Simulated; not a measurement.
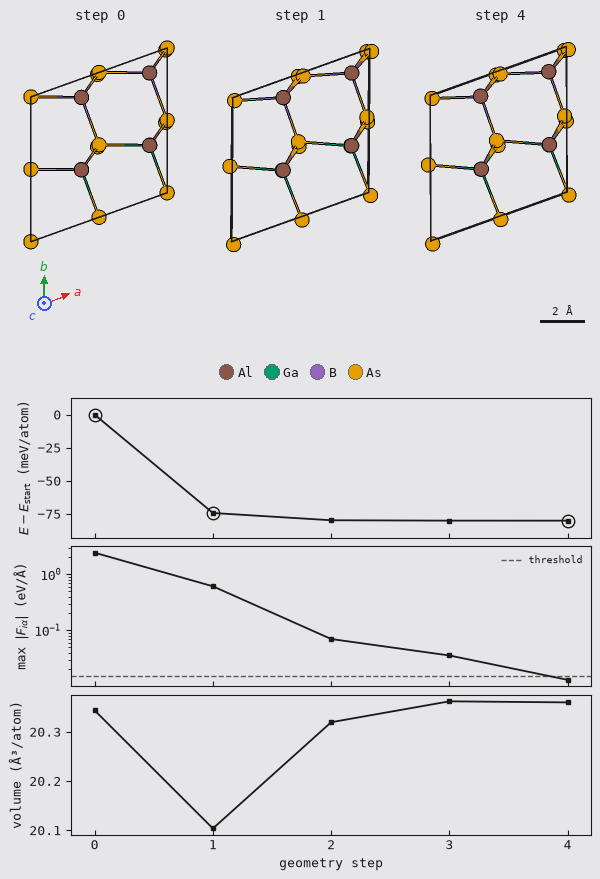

Frames of a relaxation of a crystal of Al₂GaBAs₄ (set up in Pm), marked on the history of the run. Style: ball-and-stick. Shown: the reduced cell (origin shifted), along the c axis. Lengths and directions refer to the drawn axes.

Case: 2 of 4 Ga sites taken by B, cell and atoms relaxed.

Computed with DFT PBEsol, scalar-relativistic, plane waves, PAW.

Input
```yaml
crystal:
  lattice:
    - [0.0, -4.4346813466, -6.3704920471]
    - [-3.8405467039, 2.2173406733, -6.3704920471]
    - [3.8405467039, 2.2173406733, -6.3704920471]
  atoms:
    - { symbol: Al, position: [0.4994692244, 0.4994692244, -0.0005307756] }
    - { symbol: Al, position: [0.4994692244, -0.0005307756, 0.4994692244] }
    - { symbol: Al, position: [-0.0005307756, 0.4994692244, 0.4994692244] }
    - { symbol: Al, position: [-0.0005307756, -0.0005307756, -0.0005307756] }
    - { symbol: Ga, position: [0.9989925339, 0.9989925339, 0.4989925339] }
    - { symbol: Ga, position: [0.9989925339, 0.4989925339, 0.9989925339] }
    - { symbol: B, position: [0.4989925339, 0.9989925339, 0.9989925339] }
    - { symbol: B, position: [0.4989925339, 0.4989925339, 0.4989925339] }
    - { symbol: As, position: [0.3705921937, 0.3705921937, 0.8705921937] }
    - { symbol: As, position: [0.3705921937, 0.8705921937, 0.3705921937] }
    - { symbol: As, position: [0.8705921937, 0.3705921937, 0.3705921937] }
    - { symbol: As, position: [0.8705921937, 0.8705921937, 0.8705921937] }
    - { symbol: As, position: [0.880945048, 0.880945048, 0.380945048] }
    - { symbol: As, position: [0.880945048, 0.380945048, 0.880945048] }
    - { symbol: As, position: [0.380945048, 0.880945048, 0.880945048] }
    - { symbol: As, position: [0.380945048, 0.380945048, 0.380945048] }
basis:
  ecutwfc: 420
kpoints:
  mp_grid: { grid: [6, 6, 6] }
hamiltonian:
  xc: pbesol
scf:
  occupations: { method: gaussian, width: 0.01 }
output:
  forces: true
  stress: true
  eigenvalues: true
  write_density: true
  write_potential: true
  elf: true
  volumetric_format: npy
relax:
  adjacent_minimum: "off"
  f_tol: 0.015
  max_steps: 60
  cell: { stress_tol: 0.15 }
```

Run as
```bash
dft run input.yaml --threads 2 --pin off --max-ram 5120MiB --backend cpu --events-out ev --progress --plain --runs-dir out
```

### What happens along the run?

The run was cut off at its time limit before it had confirmed the relaxation, so the last structure need not be the relaxed one. Over 4 geometry steps the energy falls by 80.0 meV per atom. The largest force component goes from 2.4 to 0.013 eV/Å. The pressure goes from 1.47 to −0.01 GPa. The largest moves relative to the cell, 0.20 Å, are those of As11 and As12. As11 goes along [−1 2 0]. By element the largest moves are As 0.20 Å, Al 0.02 Å, B 0.02 Å, Ga 0.02 Å. Cell: a 7.681 → 7.677 Å (0.0 %), b 7.681 → 7.720 Å (+0.5 %), c 7.762 → 7.745 Å (−0.2 %), α 60.3° → 60.0°, γ 60.0° → 60.2°. Volume +0.1 %. Near-neighbour distances that change, for instance: B7–As12 2.335 → 2.138 Å, Ga5–As10 2.335 → 2.493 Å, Ga5–As13 2.256 → 2.378 Å, B7–As15 2.256 → 2.135 Å. Among the angles between lasting bonds that change: As10–Al2–As13 112.5° → 105.0°, As11–Al3–As16 112.5° → 119.9°, Al4–As12–B7 108.3° → 115.1°. The space group stays Pm (No. 6). From step 0 to 1: As atoms move most (0.20 Å), volume −1.2 %, energy −74.2 meV per atom. From step 1 to 4: B atoms move most (0.04 Å), volume +1.3 %, energy −5.8 meV per atom.

Run time: the PBEsol cell relaxation behind this (16 atoms in its input) was stopped at its time limit after 30 min of wall time on 2 threads of AMD EPYC (Zen 3), with a peak memory of 1.8 GiB. The host was shared, and the program was a development build.
